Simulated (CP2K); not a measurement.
# Ga2AsP (R3m) in CP2K: settings compared

Aim: see how the results for Ga2AsP move with the level of theory and the settings. Levels: PBEsol, LDA, r2SCAN, TB-mBJ. Tasks: band structure.

Program: CP2K 2026.2. These are calculated values, not measurements. Logs are shortened: lines on timing, memory, paths and dates and some standing lists are left out, and cuts for length are marked.

### 1 Starting point

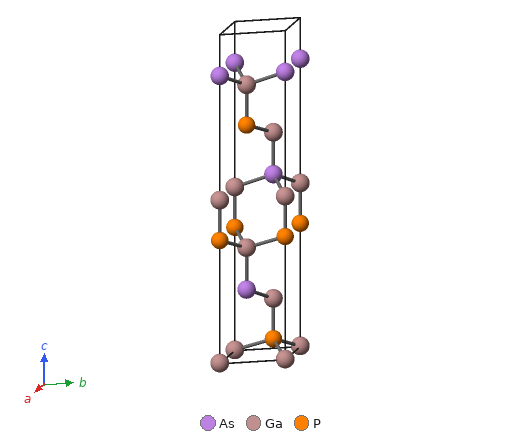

The structure, seen slightly off an axis (arsenic purple, gallium pink, phosphorus orange).

The cell comes from a database or a generator and needn't be the stable form of this composition.

### 2 Band structure, PBEsol

Contents of ga2asp_bands.inp:

```
&GLOBAL
  PROJECT ga2asp_bands
  RUN_TYPE ENERGY_FORCE
  PRINT_LEVEL LOW
&END GLOBAL
&FORCE_EVAL
  METHOD QS
  STRESS_TENSOR ANALYTICAL
  &DFT
    BASIS_SET_FILE_NAME BASIS_MOLOPT_UZH
    POTENTIAL_FILE_NAME POTENTIAL_UZH
    &MGRID
      CUTOFF 450
      REL_CUTOFF 60
      NGRIDS 4
    &END MGRID
    &QS
      METHOD GPW
      EPS_DEFAULT 1.0E-9
    &END QS
    &KPOINTS
      SCHEME MONKHORST-PACK 8 8 8
      GAMMA_CENTERED T
      SYMMETRY T
      SYMMETRY_BACKEND SPGLIB
    &END KPOINTS
    &SCF
      SCF_GUESS ATOMIC
      EPS_SCF 1.0E-6
      MAX_SCF 100
      ADDED_MOS 14
      CHOLESKY OFF
      EPS_EIGVAL 1.0E-7
      &DIAGONALIZATION ON
        ALGORITHM STANDARD
      &END DIAGONALIZATION
      &MIXING ON
        METHOD BROYDEN_MIXING
        ALPHA 0.4
        BETA 1.5
        NBUFFER 8
      &END MIXING
      &SMEAR ON
        METHOD FERMI_DIRAC
        ELECTRONIC_TEMPERATURE [K] 1160.452
      &END SMEAR
    &END SCF
    &XC
      &XC_FUNCTIONAL
        &GGA_X_PBE_SOL
        &END GGA_X_PBE_SOL
        &GGA_C_PBE_SOL
        &END GGA_C_PBE_SOL
      &END XC_FUNCTIONAL
    &END XC
    &PRINT
      &KPOINTS ON
      &END KPOINTS
      &MULLIKEN ON
      &END MULLIKEN
      &MO ON
        ENERGIES T
        OCCUPATION_NUMBERS T
        &EACH
          QS_SCF 0
        &END EACH
        ADD_LAST NUMERIC
      &END MO
      &LOWDIN ON
      &END LOWDIN
      &HIRSHFELD ON
        SHAPE_FUNCTION DENSITY
      &END HIRSHFELD
      &BAND_STRUCTURE
        FILE_NAME bands.bs
        ADDED_MOS 2
        &KPOINT_SET
          UNITS B_VECTOR
          NPOINTS 8
          SPECIAL_POINT GAMMA 0.00000000 0.00000000 0.00000000
          SPECIAL_POINT L 0.00000000 0.50000000 0.00000000
          SPECIAL_POINT B1 -0.37500981 0.31249509 0.18750491
        &END KPOINT_SET
        &KPOINT_SET
          UNITS B_VECTOR
          NPOINTS 8
          SPECIAL_POINT B -0.31249509 0.31249509 0.50000000
          SPECIAL_POINT Z 0.00000000 0.00000000 0.50000000
          SPECIAL_POINT GAMMA 0.00000000 0.00000000 0.00000000
          SPECIAL_POINT X -0.34375245 0.34375245 0.00000000
        &END KPOINT_SET
        &KPOINT_SET
          UNITS B_VECTOR
          NPOINTS 8
          SPECIAL_POINT Q -0.34375245 0.31249509 0.34375245
          SPECIAL_POINT F -0.50000000 0.00000000 0.50000000
          SPECIAL_POINT P1 -0.46874264 0.00000000 0.65624755
          SPECIAL_POINT Z 0.00000000 0.00000000 0.50000000
        &END KPOINT_SET
        &KPOINT_SET
          UNITS B_VECTOR
          NPOINTS 8
          SPECIAL_POINT L 0.00000000 0.50000000 0.00000000
          SPECIAL_POINT P 0.00000000 0.46874264 0.34375245
        &END KPOINT_SET
      &END BAND_STRUCTURE
    &END PRINT
  &END DFT
  &SUBSYS
    &CELL
      ABC 3.9302188760 3.9302188759 6.8066263240
      ALPHA_BETA_GAMMA 106.7804631092 106.7804631095 60.0000000009
      PERIODIC XYZ
    &END CELL
    &COORD
      SCALED
      As  0.8750665300 0.8750665300 0.6251995900
      Ga  0.4975089600 0.4975089600 0.4925268800
      Ga  0.0024443000 0.0024443000 0.0073329000
      P   0.3749802200 0.3749802200 0.1249406600
    &END COORD
    &KIND As
      BASIS_SET TZVP-MOLOPT-PBE-GTH-q5
      POTENTIAL GTH-PBE-q5
    &END KIND
    &KIND Ga
      BASIS_SET TZVP-MOLOPT-PBE-GTH-q13
      POTENTIAL GTH-PBE-q13
    &END KIND
    &KIND P
      BASIS_SET TZVP-MOLOPT-PBE-GTH-q5
      POTENTIAL GTH-PBE-q5
    &END KIND
    &PRINT
      &ATOMIC_COORDINATES ON
      &END ATOMIC_COORDINATES
      &CELL ON
      &END CELL
    &END PRINT
  &END SUBSYS
  &PRINT
    &FORCES ON
    &END FORCES
    &STRESS_TENSOR ON
    &END STRESS_TENSOR
  &END PRINT
&END FORCE_EVAL
```

Potentials or basis: POTENTIAL_UZH As GTH-PBE-q5, Ga GTH-PBE-q13, P GTH-PBE-q5; TZVP-MOLOPT-PBE-GTH basis.

Launch:

```
$ OMP_NUM_THREADS=1 mpirun -n 4 cp2k.psmp -i ga2asp_bands.inp -o ga2asp_bands.out
```

ga2asp_bands.out:

```text

 CP2K| version string:                                       CP2K version 2026.2
 CP2K| Input file name                                          ga2asp_bands.inp

 GLOBAL| Force Environment number                                              1
 GLOBAL| Basis set file name                                    BASIS_MOLOPT_UZH
 GLOBAL| Potential file name                                       POTENTIAL_UZH
 GLOBAL| MM Potential file name                                     MM_POTENTIAL
 GLOBAL| Coordinate file name                                      __STD_INPUT__
 GLOBAL| Method name                                                        CP2K
 GLOBAL| Project name                                               ga2asp_bands
 GLOBAL| Run type                                                   ENERGY_FORCE
 GLOBAL| FFT library                                                       FFTW3
 GLOBAL| Diagonalization library                                       ScaLAPACK
 GLOBAL| Cholesky decomposition library                                ScaLAPACK
 GLOBAL| DGEMM library                                                      BLAS
 GLOBAL| Direct generalized diagonalization requested                          F
 GLOBAL| Matrix multiplication library                                 ScaLAPACK
 GLOBAL| Global print level                                                  LOW
 GLOBAL| Total number of message passing processes                             4
 GLOBAL| Number of threads for this process                                    1
 GLOBAL| CPU model name                                                  UNKNOWN

 CELL| Volume [angstrom^3]:                                            85.844815
 CELL| Vector a [angstrom]:       3.930     0.000     0.000   |a| =     3.930219
 CELL| Vector b [angstrom]:       1.965     3.404     0.000   |b| =     3.930219
 CELL| Vector c [angstrom]:      -1.965    -1.135     6.417   |c| =     6.806626
 CELL| Angle (b,c), alpha [degree]:                                   106.780463
 CELL| Angle (a,c), beta  [degree]:                                   106.780463
 CELL| Angle (a,b), gamma [degree]:                                    60.000000
 CELL| Numerically orthorhombic:                                              NO
 CELL| Periodicity                                                           XYZ

 CELL_REF| Volume [angstrom^3]:                                        85.844815
 CELL_REF| Vector a [angstrom     3.930     0.000     0.000   |a| =     3.930219
 CELL_REF| Vector b [angstrom     1.965     3.404     0.000   |b| =     3.930219
 CELL_REF| Vector c [angstrom    -1.965    -1.135     6.417   |c| =     6.806626
 CELL_REF| Angle (b,c), alpha [degree]:                               106.780463
 CELL_REF| Angle (a,c), beta  [degree]:                               106.780463
 CELL_REF| Angle (a,b), gamma [degree]:                                60.000000
 CELL_REF| Numerically orthorhombic:                                          NO
 CELL_REF| Periodicity                                                       XYZ
[... 9 lines left out ...]
 TOTAL NUMBERS AND MAXIMUM NUMBERS

  Total number of            - Atomic kinds:                                   3
                             - Atoms:                                          4
                             - Shell sets:                                     4
                             - Shells:                                        34
                             - Primitive Cartesian functions:                 20
                             - Cartesian basis functions:                    116
                             - Spherical basis functions:                    102

  Maximum angular momentum of- Orbital basis functions:                        3
                             - Local part of the GTH pseudopotential:          0
                             - Non-local part of the GTH pseudopotential:      4

 MODULE QUICKSTEP: ATOMIC COORDINATES IN ANGSTROM

   Atom Kind Element         X             Y             Z       Z(eff)     Mass
      1    1 As   33      3.930219      2.269113      4.012071   5.0000  74.9216
      2    2 Ga   31      1.965109      1.134556      3.160675  13.0000  69.7230
      3    2 Ga   31     -0.000000      0.000000      0.047057  13.0000  69.7230
      4    3 P    15      1.965109      1.134556      0.801777   5.0000  30.9738

 SCF PARAMETERS         Density guess:                                    ATOMIC
[... 105 lines left out ...]
    14 Broy./Diag. 0.40E+00    1.9     0.00000591      -161.7928430954  2.77E-06
    15 Broy./Diag. 0.40E+00    1.9     0.00000303      -161.7928462482 -3.15E-06
    16 Broy./Diag. 0.40E+00    1.9     0.00000214      -161.7928551212 -8.87E-06
    17 Broy./Diag. 0.40E+00    1.9     0.00000073      -161.7928576964 -2.58E-06

  *** SCF run converged in    17 steps ***

  Electronic density on regular grids:        -35.9999992214        0.0000007786
  Core density on regular grids:               35.9999999615       -0.0000000385
  Total charge density on r-space grids:        0.0000007400
  Total charge density g-space grids:           0.0000007400

  Overlap energy of the core charge distribution:               0.00000000791901
  Self energy of the core charge distribution:               -224.53095284131570
  Core Hamiltonian energy:                                     64.95226402575221
  Hartree energy:                                              21.09441370840870
  Exchange-correlation energy:                                -23.30857143866734
  Electronic entropic energy:                                  -0.00001115855965
  Fermi energy:                                                 0.18294910318560

  Total energy:                                              -161.79285769643718
  Total energy (extrapolated to T->0):                       -161.79285211715737

 MO| EIGENVALUES AND OCCUPATION NUMBERS FOR K POINT 1
 MO|
 MO|  Index      Eigenvalue [a.u.]        Eigenvalue [eV]             Occupation
 MO|      1              -0.379797             -10.334807               2.000000
 MO|      2              -0.377813             -10.280827               2.000000
 MO|      3              -0.375730             -10.224135               2.000000
 MO|      4              -0.374530             -10.191478               2.000000
 MO|      5              -0.373775             -10.170927               2.000000
 MO|      6              -0.373446             -10.161987               2.000000
[... 518 lines left out ...]
 MO|     31               0.602319              16.389934               0.000000
 MO|     32               0.670560              18.246852               0.000000
 MO| Sum:                                                              35.999999
 MO| E(Fermi):            0.182949 a.u.          4.978298 eV

 [... the levels of further k-points ...]

 !-----------------------------------------------------------------------------!
                     Mulliken Population Analysis

 #  Atom  Element  Kind  Atomic population                           Net charge
       1     As       1          4.579935                              0.420065
       2     Ga       2         13.225597                             -0.225597
       3     Ga       2         12.890063                              0.109937
       4     P        3          5.304406                             -0.304406
 # Total charge                             36.000000                  0.000000

 !-----------------------------------------------------------------------------!

 !-----------------------------------------------------------------------------!
                           Hirshfeld Charges

  #Atom  Element  Kind  Ref Charge     Population                    Net charge
      1       As     1       5.000          5.117                        -0.117
      2       Ga     2      13.000         12.889                         0.111
      3       Ga     2      13.000         12.856                         0.144
      4       P      3       5.000          5.138                        -0.138

  Total Charge                                                           -0.000
 !-----------------------------------------------------------------------------!

 LOWDIN POPULATION ANALYSIS

 #  Atom  Element  Kind  Atomic population                           Net charge
       1     As       1          3.964773                              1.035227
       2     Ga       2         14.020495                             -1.020495
       3     Ga       2         13.836768                             -0.836768
       4     P        3          4.177965                              0.822035
 # Total charge                             36.000000                  0.000000

 KPOINTS| Band Structure Calculation
 KPOINTS| Number of k-point sets                                               4
 KPOINTS| Number of added MOs/bands                                            2
 KPOINTS| Number of k-points in set    1                                      17
 KPOINTS| In units of b-vector [2pi/Bohr]
 KPOINTS| Special point     1       GAMMA     0.000000     0.000000     0.000000
 KPOINTS| Special point     2           L     0.000000     0.500000     0.000000
 KPOINTS| Special point     3          B1    -0.375010     0.312495     0.187505
 KPOINTS| Number of k-points in set    2                                      25
 KPOINTS| In units of b-vector [2pi/Bohr]
 KPOINTS| Special point     1           B    -0.312495     0.312495     0.500000
 KPOINTS| Special point     2           Z     0.000000     0.000000     0.500000
 KPOINTS| Special point     3       GAMMA     0.000000     0.000000     0.000000
 KPOINTS| Special point     4           X    -0.343752     0.343752     0.000000
 KPOINTS| Number of k-points in set    3                                      25
 KPOINTS| In units of b-vector [2pi/Bohr]
 KPOINTS| Special point     1           Q    -0.343752     0.312495     0.343752
 KPOINTS| Special point     2           F    -0.500000     0.000000     0.500000
 KPOINTS| Special point     3          P1    -0.468743     0.000000     0.656248
 KPOINTS| Special point     4           Z     0.000000     0.000000     0.500000
 KPOINTS| Number of k-points in set    4                                       9
 KPOINTS| In units of b-vector [2pi/Bohr]
 KPOINTS| Special point     1           L     0.000000     0.500000     0.000000
 KPOINTS| Special point     2           P     0.000000     0.468743     0.343752

 ENERGY| Total FORCE_EVAL ( QS ) energy [hartree]           -161.792857510714981

 FORCES| Atomic forces [hartree/bohr]
 FORCES|   Atom     x               y               z               |f|
 FORCES|      1 -2.18010306E-06 -1.35365449E-06  6.33339611E-04   6.33344810E-04
 FORCES|      2 -3.08692642E-03 -1.78205733E-03 -1.87861620E-03   4.02914903E-03
 FORCES|      3  3.07346267E-03  1.77444168E-03  1.99641992E-03   4.07191706E-03
 FORCES|      4 -3.09837637E-06 -1.85142442E-06 -4.81979729E-04   4.81993244E-04
 FORCES| Sum    -1.87422281E-05 -1.08207341E-05  2.69163601E-04
 FORCES| Total atomic force                                       2.70032227E-04

 STRESS| Analytical stress tensor [bar]
 STRESS|                        x                   y                   z
 STRESS|      x        8.38099866499E+03   2.05036217739E+02  -5.34742746014E+02
 STRESS|      y        2.05036217739E+02   8.14430398187E+03  -3.09153265699E+02
 STRESS|      z       -5.34742746014E+02  -3.09153265699E+02   9.73220450361E+03
 STRESS| 1/3 Trace                                             8.75250238349E+03
 STRESS| Determinant                                           6.60823752883E+11

 STRESS| Eigenvectors and eigenvalues of the analytical stress tensor [bar]
 STRESS|                        1                   2                   3
 STRESS| Eigenvalues   8.02591095781E+03   8.24316853680E+03   9.98842765586E+03
 STRESS|      x          -0.499635406824      0.800196665631     -0.331737481393
 STRESS|      y           0.866235722453      0.461383240486     -0.191732048819
 STRESS|      z           0.000365232004      0.383158977072      0.923682339820
```

It took 38 s on 4 MPI ranks of Arm Neoverse V1, shared host.

What came out:

```
Free energy             : -4402.6076 eV
Pressure                : 0.9 GPa
Largest force           : 0.209 eV/Å
Band gap on the k mesh  : 0.86 eV, direct
Band gap along the path : 0.86 eV, direct
Mulliken charges        : As +0.42; Ga -0.23, +0.11; P -0.30 e
Hirshfeld charges       : As -0.12; Ga +0.11, +0.14; P -0.14 e
```

Forces in eV/Å, atoms in the order of the input:
```
As   0.000  0.000  0.033
Ga  -0.159 -0.092 -0.097
Ga   0.158  0.091  0.103
P    0.000  0.000 -0.025
```

Levels at the corners of the path, in eV from the valence-band top:
| point | band 14 | band 15 | band 16 | band 17 | band 18 | band 19 | band 20 | band 21 | band 22 | band 23 |
| --- | --- | --- | --- | --- | --- | --- | --- | --- | --- | --- |
| Γ | -1.33 | -1.33 | -0.11 | 0.00 | 0.00 | 0.86 | 1.12 | 3.57 | 3.57 | 3.66 |
| L | -6.31 | -3.48 | -3.34 | -2.41 | -1.94 | 1.90 | 2.34 | 4.63 | 4.68 | 6.18 |
| B1 | -6.56 | -4.08 | -3.82 | -2.38 | -2.17 | 2.33 | 2.50 | 5.04 | 5.45 | 6.22 |
| B | -6.56 | -4.08 | -3.82 | -2.38 | -2.17 | 2.33 | 2.50 | 5.04 | 5.45 | 6.22 |
| Z | -4.03 | -1.09 | -1.09 | -0.47 | -0.47 | 1.34 | 1.79 | 4.27 | 4.27 | 4.75 |
| Γ | -1.33 | -1.33 | -0.11 | 0.00 | 0.00 | 0.86 | 1.12 | 3.57 | 3.57 | 3.66 |
| X | -6.55 | -4.23 | -3.74 | -2.51 | -2.14 | 2.07 | 3.47 | 4.18 | 5.37 | 6.35 |
| Q | -6.55 | -4.23 | -3.74 | -2.51 | -2.14 | 2.07 | 3.47 | 4.17 | 5.37 | 6.35 |
| F | -6.81 | -2.86 | -2.84 | -1.24 | -1.21 | 1.05 | 1.31 | 1.55 | 4.51 | 4.55 |
| P1 | -6.65 | -2.94 | -2.78 | -1.99 | -1.36 | 1.37 | 1.75 | 1.98 | 4.33 | 4.85 |
| Z | -4.03 | -1.09 | -1.09 | -0.47 | -0.47 | 1.34 | 1.79 | 4.27 | 4.27 | 4.75 |
| L | -6.31 | -3.48 | -3.34 | -2.41 | -1.94 | 1.90 | 2.34 | 4.63 | 4.68 | 6.18 |
| P | -6.65 | -2.94 | -2.78 | -1.99 | -1.36 | 1.37 | 1.75 | 1.98 | 4.33 | 4.85 |

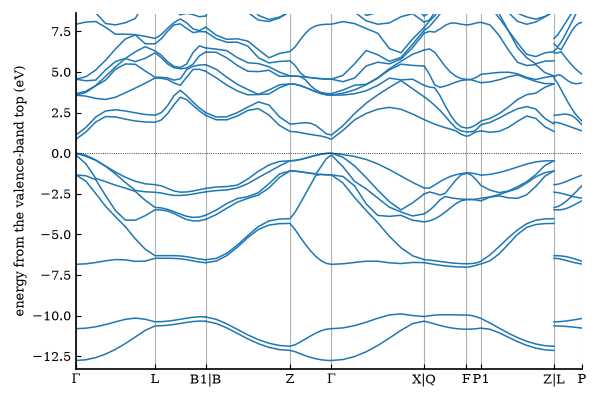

Bands along the path. Deeper bands lie below the picture.

Caveat: Mulliken charges move with the basis; the potentials were made for another functional, which shifts forces and pressure; the basis of atomic orbitals isn't converged, which shifts pressures, moduli and gaps.

(Part 1 of 4 ends here.)
